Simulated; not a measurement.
## What a change does: single-point calculation on ZrPt₃

System: ZrPt₃ (4 atoms in the cell).
Method of run 1: DFT r2SCAN, scalar-relativistic, plane waves, PAW, no spin polarisation.

The structure derives from an entry of the Crystallography Open Database. Text and figures count atoms from 1; the logs count them from 0 in places.

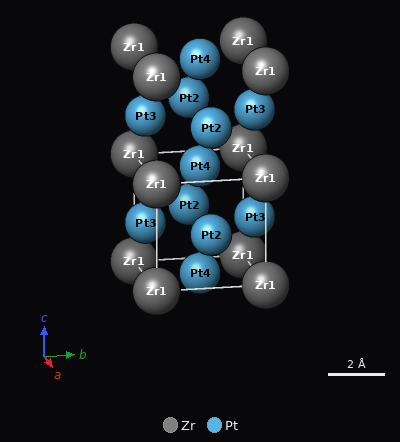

Figure 1. The structure as given in the input (spheres-only view of the cell of the calculation, repeated 1 × 1 × 2, seen slightly off an axis; atoms are numbered from 1 in the order of the input). An atom can appear more than once, as a periodic image.

**The input, run 1**
```yaml
crystal:
  lattice:
    - [3.99, 0.0, 0.0]
    - [0.0, 3.99, 0.0]
    - [0.0, 0.0, 3.99]
  atoms:
    - { symbol: Zr, position: [0.0, 0.0, 0.0] }
    - { symbol: Pt, position: [0.0, 0.5, 0.5] }
    - { symbol: Pt, position: [0.5, 0.0, 0.5] }
    - { symbol: Pt, position: [0.5, 0.5, 0.0] }
basis:
  ecutwfc: 500
kpoints:
  mp_grid: { grid: [10, 10, 10] }
hamiltonian:
  xc: r2scan
scf:
  occupations: { method: gaussian, width: 0.1 }
output:
  forces: true
  stress: true
  eigenvalues: true
  populations: true
```

Launched with:
```bash
dft run input.yaml --threads 1 --pin off --max-ram 2560MiB --backend cpu --events-out ev --progress --plain --runs-dir out
```

Hardware: 1 thread of Oxide Virtual Turin-like (Zen 5), 32 GiB of memory available, shared host.

**Output, shortened to warnings, some set-up lines, iterations and results (run 1)**
```
Basis set: ecut = 500 eV, 1575 PW (Γ), exchange–correlation on 120×120×120 points (64 copies of the dense FFT grid, shifted against one another)
Symmetry: 48 space group operations
k-points: 56 of 1000
Initial density: superposition of atomic densities (neutral atoms: chi_scale 0, normalization atom), corrected by the library's trained network
[...]
SCF iter   1: F=—  HF=-41809.853300 eV  |F-HF|=—  |Δ(HF+E_count)|=         —  Δρ=2.35e-2  dr2=6.34e-1  dr2_τ=7.53e-2  ethr=1.77e-3  ⟨swp⟩=5.7  Hψ=7816  notcnv=0
SCF iter   2: F=—  HF=-41809.792275 eV  |F-HF|=—  |Δ(HF+E_count)|=   6.10e-2  Δρ=7.30e-3  dr2=5.97e-2  dr2_τ=1.54e-2  ethr=9.60e-4  ⟨swp⟩=2.0  Hψ=2970  notcnv=0  defer=105
SCF iter   3: F=—  HF=-41809.791779 eV  |F-HF|=—  |Δ(HF+E_count)|=   4.97e-4  Δρ=2.67e-3  dr2=3.35e-3  dr2_τ=3.44e-4  ethr=9.05e-5  ⟨swp⟩=2.1  Hψ=3110  notcnv=0  defer=105
SCF iter   4: F=—  HF=-41809.792845 eV  |F-HF|=—  |Δ(HF+E_count)|=   1.07e-3  Δρ=5.24e-4  dr2=1.21e-4  dr2_τ=2.14e-5  ethr=5.07e-6  ⟨swp⟩=2.7  Hψ=3840  notcnv=0  defer=105
SCF iter   5: F=—  HF=-41809.792925 eV  |F-HF|=—  |Δ(HF+E_count)|=   8.04e-5  Δρ=1.83e-4  dr2=2.88e-5  dr2_τ=2.38e-6  ethr=1.83e-7  ⟨swp⟩=2.2  Hψ=3586  notcnv=0  defer=105
SCF iter   6: F=—  HF=-41809.792938 eV  |F-HF|=—  |Δ(HF+E_count)|=   1.26e-5  Δρ=4.22e-5  dr2=2.11e-6  dr2_τ=9.95e-8  ethr=4.36e-8  ⟨swp⟩=2.0  Hψ=3041  notcnv=0  defer=105
SCF iter   7: F=-41809.792938 eV  HF=-41809.792938 eV  |F-HF|=7.30e-8  |Δ(HF+E_count)|=   8.57e-8  Δρ=1.05e-5  dr2=5.66e-8  dr2_τ=3.70e-9  ethr=1.52e-10  ⟨swp⟩=8.0  Hψ=10242  …
SCF 1 converged in 7 iterations: F = -41809.792938 eV  dr2 = 5.66e-8
SCF converged after 7 iterations
Free energy (F): -41809.792938 eV
Harris-Foulkes:  -41809.792938 eV  (|F-HF|=7.30e-8)
Internal energy: -41809.790407 eV  (E = F + TS)
E sigma→0 (E₀):  -41809.791672 eV
Entropy (-TS):   -0.002532 eV (-0.633 meV/atom)
Fermi energy:    22.847877 eV
--- Per-component energies (eV) ---
  E_band       = -535.420729
  E_kinetic    = 2253.808920
  E_local      = -5263.412311  (includes V_loc(G=0)·N_el)
  E_nonlocal   = 680.607053
  E_hartree    = 1960.972853
  E_xc         = -911.487291
  E_vxc        = -1232.392238  (∫ρ·V_xc dr)
  E_paw        = -31410.017564  (= ΣΔE_a)
  E_vpaw       = -974.081001  (= ΣTr[D̂ρ^β])
  E_aug_tail   = 0.000457  (compensation charges beyond the density's cutoff)
  E_vtau       = 78.099203  (kinetic-family band-sum trace: ∫τ·v_τ [+ j·A + Jᵃ·Aᵃ] dr)
  E_ewald      = -9119.403297
  E_core_change = -0.859225  (= ΣΔE_core)
  E_smearing   = -0.002532  (= −TS)
  E_closure    = 0.000000  (closes the sum)
  Σ components = -41809.792938   (vs F -41809.792938, Δ=0.00e0)
--- Forces (eV/Å), atoms counted from 1 ---
  atom   1  Zr    -0.00000000    -0.00000000    -0.00000000
  atom   2  Pt     0.00000000     0.00000000     0.00000000
  atom   3  Pt    -0.00000000    -0.00000000    -0.00000000
  atom   4  Pt    -0.00000000     0.00000000     0.00000000
  max |Σ_I F_I| component: 4.92e-29 eV/Å
--- Stress (GPa, compression-positive) ---
        6.124407      -0.000000       0.000000
        0.000000       6.124407       0.000000
       -0.000000       0.000000       6.124407
  P = ⅓ Tr σ = 6.1244 GPa (61.244 kbar)
--- Löwdin populations: 4 sites ---
  site symbol       q [e]
     0     Zr     11.8314
     1     Pt     17.8741
     2     Pt     17.8741
     3     Pt     17.8741
  spilling = 0.008277 (of n_electrons = 66.000000)
```

Run 2 used a changed input.

**The two runs side by side**

```csv
quantity,run 1,run 2
outcome,converged,converged
free energy per atom (eV),−10452.4482,−10452.4514
"energy per atom, smearing taken to zero (eV)",−10452.4479,−10452.4510
gap on the mesh (eV),0.00,0.00
pressure (GPa),6.12,6.32
largest force (eV/Å),0.000,0.000
SCF iterations,7,7
irreducible k-points,56,10
plane waves at Γ,1575,1575
wall time (shared host),18 s,5.6 s
```

What was changed in the input?

The change (lines with − go, lines with + come):
```diff
-  mp_grid: { grid: [10, 10, 10] }
+  mp_grid: { grid: [4, 4, 4] }
-  populations: true
```

The free energy of run 2 is 3.2 meV per atom lower, which measures how much it depends on this numerical setting. The pressure goes from 6.12 to 6.32 GPa. The number of SCF iterations is the same. The irreducible k-points go from 56 to 10. On the same kind of shared host run 2 took about 0.32 times as long.

**Output, shortened to warnings, some set-up lines, iterations and results (run 2)**
```
Basis set: ecut = 500 eV, 1575 PW (Γ), exchange–correlation on 120×120×120 points (64 copies of the dense FFT grid, shifted against one another)
Symmetry: 48 space group operations
k-points: 10 of 64
Initial density: superposition of atomic densities (neutral atoms: chi_scale 0, normalization atom), corrected by the library's trained network
[...]
SCF iter   1: F=—  HF=-41809.881254 eV  |F-HF|=—  |Δ(HF+E_count)|=         —  Δρ=2.42e-2  dr2=6.75e-1  dr2_τ=7.68e-2  ethr=1.77e-3  ⟨swp⟩=5.6  Hψ=1380  notcnv=0
SCF iter   2: F=—  HF=-41809.799220 eV  |F-HF|=—  |Δ(HF+E_count)|=   8.20e-2  Δρ=5.85e-3  dr2=2.19e-2  dr2_τ=2.28e-2  ethr=1.02e-3  ⟨swp⟩=2.0  Hψ=555  notcnv=0  defer=20
SCF iter   3: F=—  HF=-41809.804750 eV  |F-HF|=—  |Δ(HF+E_count)|=   5.53e-3  Δρ=2.94e-3  dr2=3.82e-3  dr2_τ=2.09e-4  ethr=3.31e-5  ⟨swp⟩=2.0  Hψ=549  notcnv=0  defer=10
SCF iter   4: F=—  HF=-41809.805557 eV  |F-HF|=—  |Δ(HF+E_count)|=   8.07e-4  Δρ=5.45e-4  dr2=1.72e-4  dr2_τ=2.00e-5  ethr=5.79e-6  ⟨swp⟩=2.0  Hψ=562  notcnv=0  defer=10
SCF iter   5: F=—  HF=-41809.805602 eV  |F-HF|=—  |Δ(HF+E_count)|=   4.51e-5  Δρ=2.64e-4  dr2=7.85e-5  dr2_τ=7.28e-6  ethr=2.61e-7  ⟨swp⟩=2.2  Hψ=646  notcnv=0  defer=10
SCF iter   6: F=—  HF=-41809.805598 eV  |F-HF|=—  |Δ(HF+E_count)|=   3.80e-6  Δρ=4.23e-5  dr2=1.37e-6  dr2_τ=1.95e-7  ethr=1.19e-7  ⟨swp⟩=2.0  Hψ=475  notcnv=0  defer=10
SCF iter   7: F=-41809.805599 eV  HF=-41809.805599 eV  |F-HF|=2.49e-8  |Δ(HF+E_count)|=   4.41e-7  Δρ=9.29e-6  dr2=6.48e-8  dr2_τ=1.26e-8  ethr=1.52e-10  ⟨swp⟩=9.2  Hψ=1705  …
SCF 1 converged in 7 iterations: F = -41809.805599 eV  dr2 = 6.48e-8
SCF converged after 7 iterations
Free energy (F): -41809.805599 eV
Harris-Foulkes:  -41809.805599 eV  (|F-HF|=2.49e-8)
Internal energy: -41809.802310 eV  (E = F + TS)
E sigma→0 (E₀):  -41809.803954 eV
Entropy (-TS):   -0.003289 eV (-0.822 meV/atom)
Fermi energy:    22.319718 eV
--- Per-component energies (eV) ---
  E_band       = -535.065906
  E_kinetic    = 2253.871920
  E_local      = -5263.880650  (includes V_loc(G=0)·N_el)
  E_nonlocal   = 680.658492
  E_hartree    = 1961.387981
  E_xc         = -911.513922
  E_vxc        = -1232.438659  (∫ρ·V_xc dr)
  E_paw        = -31410.064065  (= ΣΔE_a)
  E_vpaw       = -974.165227  (= ΣTr[D̂ρ^β])
  E_aug_tail   = 0.000457  (compensation charges beyond the density's cutoff)
  E_vtau       = 78.106810  (kinetic-family band-sum trace: ∫τ·v_τ [+ j·A + Jᵃ·Aᵃ] dr)
  E_ewald      = -9119.403297
  E_core_change = -0.859225  (= ΣΔE_core)
  E_smearing   = -0.003289  (= −TS)
  E_closure    = -0.000000  (closes the sum)
  Σ components = -41809.805599   (vs F -41809.805599, Δ=0.00e0)
--- Forces (eV/Å), atoms counted from 1 ---
  atom   1  Zr    -0.00000000     0.00000000    -0.00000000
  atom   2  Pt     0.00000000    -0.00000000     0.00000000
  atom   3  Pt    -0.00000000    -0.00000000     0.00000000
  atom   4  Pt     0.00000000     0.00000000     0.00000000
  max |Σ_I F_I| component: 8.34e-29 eV/Å
--- Stress (GPa, compression-positive) ---
        6.318493       0.000000       0.000000
       -0.000000       6.318493      -0.000000
        0.000000      -0.000000       6.318493
  P = ⅓ Tr σ = 6.3185 GPa (63.185 kbar)
```

For both runs: Spin–orbit coupling is left out, which matters for Pt. For run 1: The cell is under a pressure of 6.1 GPa at this level, so it is not at its volume of zero pressure. For run 2: The cell is under a pressure of 6.3 GPa at this level, so it is not at its volume of zero pressure.
